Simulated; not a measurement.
Geometry relaxation, with input and output: TiAl12P12 (part 5 of 5)

TiAl12P12 (slab, 25 atoms in the cell); DFT r2SCAN, scalar-relativistic, plane waves, PAW, spin-polarised; cutoff 500 eV, 6×6×1 k-mesh, Gaussian smearing of 0.05 eV, collinear spins. The structure derives from an entry of the Crystallography Open Database. The input holds or restrains some coordinates. It belongs to a series of runs on one base structure; here: Ti put at a top Al site.

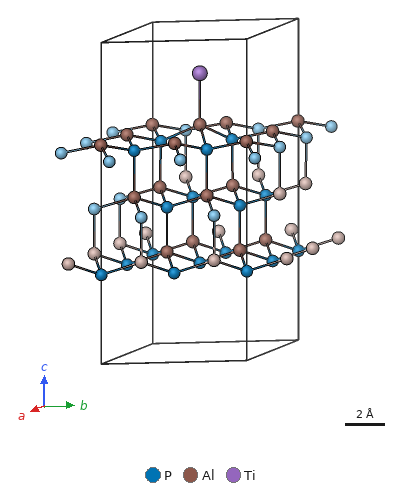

Fig. 1: The geometry at step 6 of the log (ball-and-stick view of the cell of the calculation, with the vacuum cut short, seen slightly off an axis; neighbours outside the cell are drawn fainter).

## Trajectory as extended XYZ, continued
```
25
Lattice="7.7478 0.0000 0.0000 -3.8739 6.7098 0.0000 0.0000 0.0000 26.1168" Properties=species:S:1:pos:R:3:forces:R:3 step=5 energy=-18103.03110
P     3.8739    0.0000    8.5000    0.0403   0.0233   0.7383
P     1.9369    3.3549    8.5000    0.0000   0.0000   0.7339
P     0.0000    0.0000    8.5000   -0.0403   0.0233   0.7383
P    -1.9369    3.3549    8.5000    0.0000  -0.0465   0.7383
Al   -1.9369    5.5915    9.2908    0.0000   0.0000  -1.1652
Al    0.0000    2.2366    9.2908    0.0189   0.0109  -1.2249
Al    1.9369    5.5915    9.2908    0.0000  -0.0219  -1.2249
Al    3.8739    2.2366    9.2908   -0.0189   0.0109  -1.2249
P     1.9369    5.5915   11.6630    0.0000   0.0278   0.4734
P     3.8739    2.2366   11.6630    0.0241  -0.0139   0.4734
P    -1.9369    5.5915   11.6630    0.0000   0.0000   0.4680
P     0.0000    2.2366   11.6630   -0.0241  -0.0139   0.4734
Al    0.0003    4.4730   12.3946   -0.0001   0.0001   0.0041
Al    1.9369    1.1186   12.3946    0.0000  -0.0001   0.0041
Al    3.8736    4.4730   12.3946    0.0001   0.0001   0.0041
Al    5.8108    1.1183   12.3940    0.0000   0.0000   0.0002
P     3.8282    4.4468   14.8354    0.0069   0.0040  -0.0081
P     5.8108    1.1183   14.8732    0.0000   0.0000   0.0044
P     0.0457    4.4468   14.8354   -0.0069   0.0040  -0.0081
P     1.9369    1.1711   14.8354    0.0000  -0.0080  -0.0081
Al    1.9369    3.3549   15.8324    0.0000   0.0000  -0.0186
Al    3.8433   -0.0177   15.3854   -0.0023  -0.0014  -0.0004
Al   -1.9369    3.3902   15.3854    0.0000   0.0027  -0.0004
Al    0.0306   -0.0177   15.3854    0.0023  -0.0014  -0.0004
Ti    1.9369    3.3549   18.5487    0.0000   0.0000   0.0303
25
Lattice="7.7478 0.0000 0.0000 -3.8739 6.7098 0.0000 0.0000 0.0000 26.1168" Properties=species:S:1:pos:R:3:forces:R:3 step=6 energy=-18103.03122
P     3.8739    0.0000    8.5000    0.0403   0.0232   0.7386
P     1.9369    3.3549    8.5000    0.0000   0.0000   0.7334
P     0.0000    0.0000    8.5000   -0.0403   0.0232   0.7386
P    -1.9369    3.3549    8.5000    0.0000  -0.0465   0.7386
Al   -1.9369    5.5915    9.2908    0.0000   0.0000  -1.1650
Al    0.0000    2.2366    9.2908    0.0202   0.0116  -1.2248
Al    1.9369    5.5915    9.2908    0.0000  -0.0233  -1.2248
Al    3.8739    2.2366    9.2908   -0.0202   0.0116  -1.2248
P     1.9369    5.5915   11.6630    0.0000   0.0303   0.4751
P     3.8739    2.2366   11.6630    0.0262  -0.0151   0.4751
P    -1.9369    5.5915   11.6630    0.0000   0.0000   0.4690
P     0.0000    2.2366   11.6630   -0.0262  -0.0151   0.4751
Al    0.0003    4.4730   12.3947   -0.0002   0.0001  -0.0015
Al    1.9369    1.1187   12.3947    0.0000  -0.0002  -0.0015
Al    3.8736    4.4730   12.3947    0.0002   0.0001  -0.0015
Al    5.8108    1.1183   12.3948    0.0000   0.0000   0.0020
P     3.8283    4.4469   14.8346   -0.0021  -0.0012   0.0009
P     5.8108    1.1183   14.8756    0.0000   0.0000  -0.0026
P     0.0456    4.4469   14.8346    0.0021  -0.0012   0.0009
P     1.9369    1.1709   14.8346    0.0000   0.0024   0.0009
Al    1.9369    3.3549   15.8344    0.0000   0.0000  -0.0040
Al    3.8427   -0.0180   15.3849    0.0010   0.0006   0.0006
Al   -1.9369    3.3909   15.3849    0.0000  -0.0012   0.0006
Al    0.0312   -0.0180   15.3849   -0.0010   0.0006   0.0006
Ti    1.9369    3.3549   18.5573    0.0000   0.0000   0.0010
```

## Summary

| quantity | value |
| --- | --- |
| outcome | converged under the restraints of the input |
| electrons treated | 108 |
| free energy | −18103.0312 eV |
| work function, top face | 2.62 eV |
| work function, bottom face | 5.91 eV |
| Fermi energy | −0.272 eV |
| gap on the k-point mesh | none (metallic) |
| net moment of the cell | 4.00 μB |
| integrated absolute moment | 6.80 μB |
| final volume | 1357.71 Å³ |
| work function (upper face) | 2.62 eV |
| largest force (length of the vector) at the end, held atoms and coordinates included | 1.225 eV/Å |
| hardware | 4 threads of Intel Xeon @ 2.70GHz, 189 GiB of memory available, shared host |
| wall time | 17 min (CPU time 63 min) |
| peak memory | 6.1 GiB |

## Notes

The electronic state found may not be the lowest one. Notes on the run: the exchange-correlation potential is rough where the density is thin.
